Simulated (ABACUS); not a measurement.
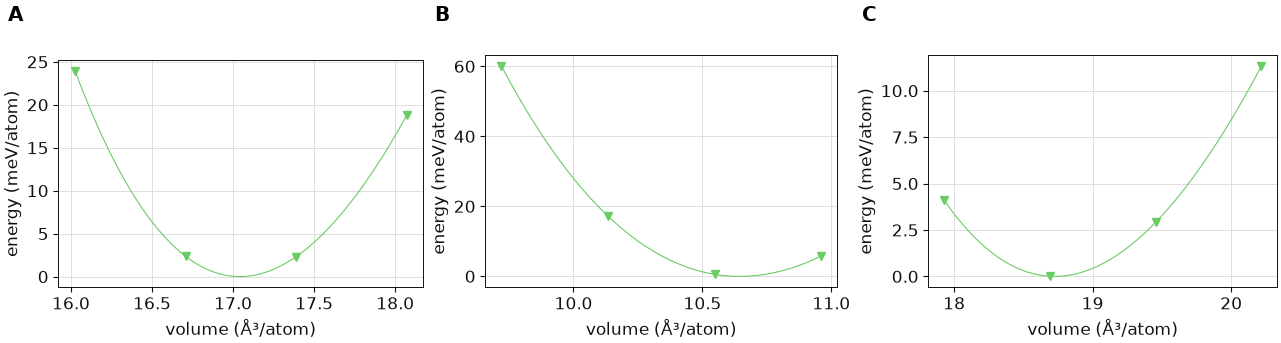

Each panel shows the energy against volume for one of these solids: Ag, Fm-3m (No. 225); KF, Fm-3m (No. 225); SiC, P6_3mc (No. 186).

How it was computed, with ABACUS 3.10.1: DFT in plane waves or numerical atomic orbitals with pseudopotentials, no spin polarisation; energies at scaled volumes of the given cell, shape and fractions fixed, counted from the fit's minimum, third-order Birch-Murnaghan fit. Level: r2SCAN.

Which panel belongs to which solid?

A is Ag (energy from 2.32 meV/atom to 23.97 meV/atom, V0 17.04 Å³/atom, B0 110 GPa); B is SiC (energy from 0.58 meV/atom to 60.04 meV/atom, V0 10.64 Å³/atom, B0 208 GPa); C is KF (energy from 0.01 meV/atom to 11.33 meV/atom, V0 18.73 Å³/atom, B0 35.5 GPa).

For Ag, limits of the calculation: coarse k mesh.

For SiC, limits of the calculation: home made orbitals; the atomic fractions, and in a volume scan the shape, are frozen while scaling, which makes layered, chain and framework solids too stiff.

Run times: 13 of the runs behind this (r2SCAN equation of state) took 11 to 70 s of wall time each (median 14 s), on 4 MPI ranks of various AMD EPYC and Intel Xeon processors. Launch command of the longest: `OMP_NUM_THREADS=1 mpirun -np 4 abacus > log`. The hosts were shared with other jobs.
